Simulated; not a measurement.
# Calculations on NbN

Part 1: Vibrations

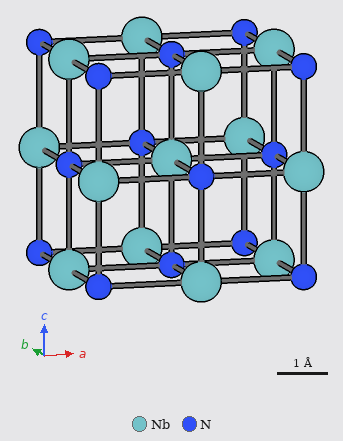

Normal modes of a crystal of NbN relaxed at 15 GPa, space group Fm-3m (No. 225), at the zone centre. A ball-and-stick model of the conventional cell (4 times the calculation's cell), seen slightly off an axis. Lengths and directions refer to the drawn axes.

All numbers below come from DFT PBEsol, scalar-relativistic, plane waves, PAW.

Input
```yaml
crystal:
  lattice:
    - [0.0, 2.1609285559, 2.1609285559]
    - [2.1609285559, 0.0, 2.1609285559]
    - [2.1609285559, 2.1609285559, 0.0]
  atoms:
    - { symbol: Nb, position: [0.5, 0.5, 0.5] }
    - { symbol: "N", position: [0.0, 0.0, 0.0] }
basis:
  ecutwfc: 420
kpoints:
  mp_grid: { grid: [16, 16, 16] }
hamiltonian:
  xc: pbesol
scf:
  occupations: { method: fermi_dirac, width: 0.15 }
output:
  eigenvalues: true
phonons:
  method: dfpt
  eigenvectors: true
```

Command:
```bash
dft run input.yaml --threads 1 --pin off --max-ram 3072MiB --backend cpu --events-out ev --progress --plain --runs-dir out
```

The frequencies depend somewhat on the k-mesh and the smearing.

Which optical modes does it have, at what frequencies, and is it stable there?

The calculation's cell holds 2 atoms, so there are 3 optical modes, in 1 level. The optical modes span T₁u. No level is unstable.

```
level  symmetry  frequency (cm⁻¹)         activity
    1       T₁u               458  infrared-active
```

In this calculation the crystal has no gap, so free carriers would screen its infrared response.

The modes drawn as arrows (one member of each degenerate set):

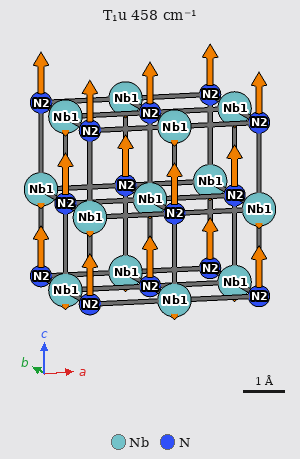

Part 2: Vibrations

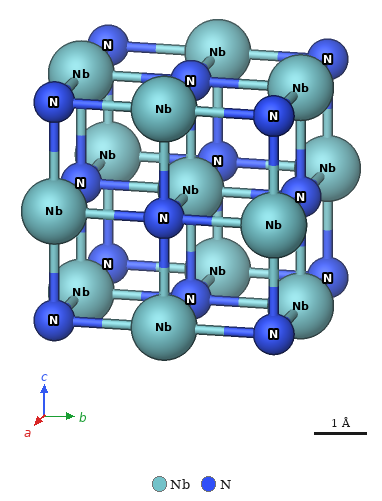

Phonons of crystalline NbN at 0.98 times its rest volume, at the zone centre. The picture is a ball-and-stick view of the conventional cell (4 times the calculation's cell), seen slightly off an axis. Lengths and directions refer to the drawn axes.

Computed with DFT PBEsol, scalar-relativistic, plane waves, PAW.

The input:
```yaml
crystal:
  lattice:
    - [0.0, 2.1761822024, 2.1761822024]
    - [2.1761822024, 0.0, 2.1761822024]
    - [2.1761822024, 2.1761822024, 0.0]
  atoms:
    - { symbol: Nb, position: [0.5, 0.5, 0.5] }
    - { symbol: "N", position: [0.0, 0.0, 0.0] }
basis:
  ecutwfc: 420
kpoints:
  mp_grid: { grid: [16, 16, 16] }
hamiltonian:
  xc: pbesol
scf:
  occupations: { method: fermi_dirac, width: 0.15 }
output:
  eigenvalues: true
phonons:
  method: dfpt
  eigenvectors: true
```

Launched with:
```bash
dft run input.yaml --threads 1 --pin off --max-ram 3072MiB --backend cpu --events-out ev --progress --plain --runs-dir out
```

The frequencies depend somewhat on the k-mesh and the smearing.

> Which optical modes does it have, at what frequencies, and is it stable there?

The calculation's cell holds 2 atoms, so there are 3 optical modes, in 1 level. The optical modes span T₁u. No level is unstable.

```
level  symmetry  frequency (cm⁻¹)         activity
    1       T₁u               432  infrared-active
```

In this calculation the crystal has no gap, so free carriers would screen its infrared response.

The modes drawn as arrows (one member of each degenerate set):

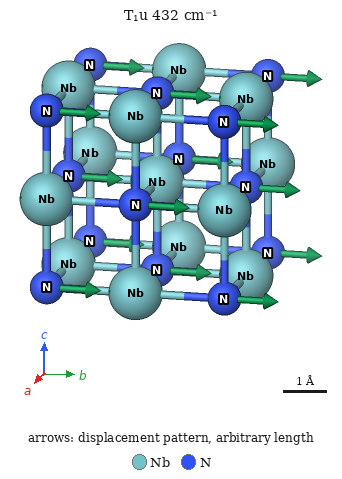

Part 3: One mode

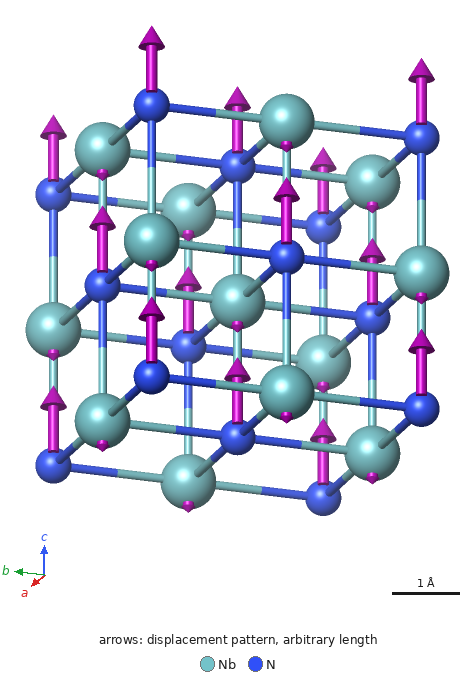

One vibrational mode of a crystal of NbN relaxed at 8 GPa at the zone centre. Displacements are drawn as purple arrows; their common scale and sign are arbitrary. Style: ball-and-stick. Shown: the conventional cell (4 times the calculation's cell), from a free direction. Lengths and directions refer to the drawn axes.

Computed with DFT PBEsol, scalar-relativistic, plane waves, PAW.

Input
```yaml
crystal:
  lattice:
    - [0.0, 2.1742045358, 2.1742045358]
    - [2.1742045358, 0.0, 2.1742045358]
    - [2.1742045358, 2.1742045358, 0.0]
  atoms:
    - { symbol: Nb, position: [0.5, 0.5, 0.5] }
    - { symbol: "N", position: [0.0, 0.0, 0.0] }
basis:
  ecutwfc: 420
kpoints:
  mp_grid: { grid: [16, 16, 16] }
hamiltonian:
  xc: pbesol
scf:
  occupations: { method: fermi_dirac, width: 0.15 }
output:
  eigenvalues: true
phonons:
  method: dfpt
  eigenvectors: true
```

Launched with:
```bash
dft run input.yaml --threads 1 --pin off --max-ram 3072MiB --backend cpu --events-out ev --progress --plain --runs-dir out
```

The frequencies depend somewhat on the k-mesh and the smearing.

**What mode is this, and where does it lie in the spectrum?**

This is the T₁u mode (triply degenerate; one member of the set is drawn) at 435 cm⁻¹, the only optical level, infrared-active by symmetry. The N sublattice moves against the Nb sublattice, along c; it stretches short N–Nb bonds (2.17 Å); the kinetic energy is shared as N 87 %, Nb 13 %. In this calculation the crystal has no gap, so free carriers would screen its infrared response.

Part 4: One mode

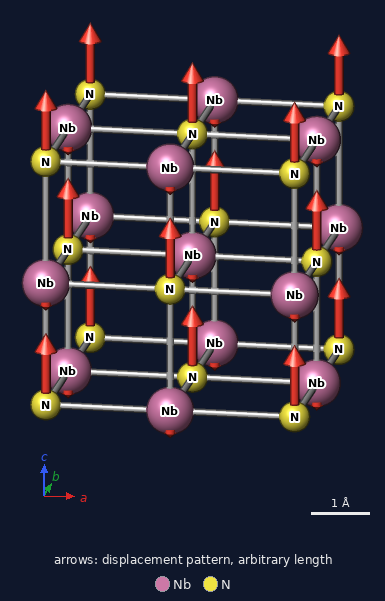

One vibrational mode of solid NbN at 1.02 times its rest volume at the zone centre. Displacements are drawn as red arrows; their common scale and sign are arbitrary. A ball-and-stick model of the conventional cell (4 times the calculation's cell), seen slightly off an axis. Lengths and directions refer to the drawn axes.

Theory: DFT PBEsol, scalar-relativistic, plane waves, PAW. Settings: plane-wave cutoff 420 eV; k-point mesh 16 × 16 × 16; occupations fermi dirac; smearing width 0.15 eV; no spin polarisation.

The frequencies depend somewhat on the k-mesh and the smearing.

> Describe the mode and give its frequency.

This is the T₁u mode (triply degenerate; one member of the set is drawn) at 381 cm⁻¹, the only optical level, infrared-active by symmetry. The N sublattice moves against the Nb sublattice, along c; it stretches short N–Nb bonds (2.21 Å); the kinetic energy is shared as N 87 %, Nb 13 %. In this calculation the crystal has no gap, so free carriers would screen its infrared response.

Part 5: Softest mode

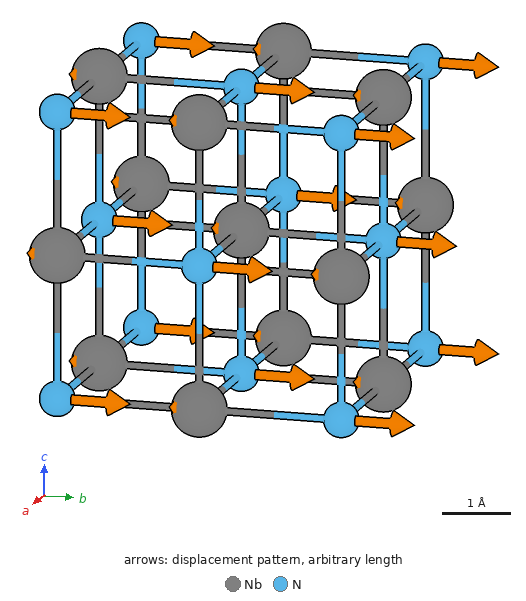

The lowest optical mode of solid NbN, space group Fm-3m (No. 225), at the zone centre. Displacements are drawn as orange arrows; their common scale and sign are arbitrary. A ball-and-stick model of the conventional cell (4 times the calculation's cell), seen slightly off an axis. Lengths and directions refer to the drawn axes.

These are results of DFT PBEsol, scalar-relativistic, plane waves, PAW, not measurements.

The input:
```yaml
crystal:
  lattice:
    - [0.0, 2.1908865822, 2.1908865822]
    - [2.1908865822, 0.0, 2.1908865822]
    - [2.1908865822, 2.1908865822, 0.0]
  atoms:
    - { symbol: Nb, position: [0.5, 0.5, 0.5] }
    - { symbol: "N", position: [0.0, 0.0, 0.0] }
basis:
  ecutwfc: 420
kpoints:
  mp_grid: { grid: [16, 16, 16] }
hamiltonian:
  xc: pbesol
scf:
  occupations: { method: fermi_dirac, width: 0.15 }
output:
  eigenvalues: true
phonons:
  method: dfpt
  eigenvectors: true
```

Run as
```bash
dft run input.yaml --threads 1 --pin off --max-ram 3072MiB --backend cpu --events-out ev --progress --plain --runs-dir out
```

The frequencies depend somewhat on the k-mesh and the smearing.

> Is this crystal at a minimum with respect to the drawn distortion?

Yes: this softest mode has a real frequency, and so have all others here. That speaks for this wave vector alone: the rest of the zone isn't judged here. This is the T₁u mode (triply degenerate; one member of the set is drawn) at 50.3 meV, the only optical level, infrared-active by symmetry. The N sublattice moves against the Nb sublattice, along b; it stretches short N–Nb bonds (2.19 Å); the kinetic energy is shared as N 87 %, Nb 13 %. In this calculation the crystal has no gap, so free carriers would screen its infrared response.

Run times: 5 timed runs behind this (PBEsol phonon) took 29 to 32 s of wall time each (median 31 s), on one thread of AMD EPYC 7R43 (Zen 3). The hosts were shared, so the times are rough. The program was a development build.
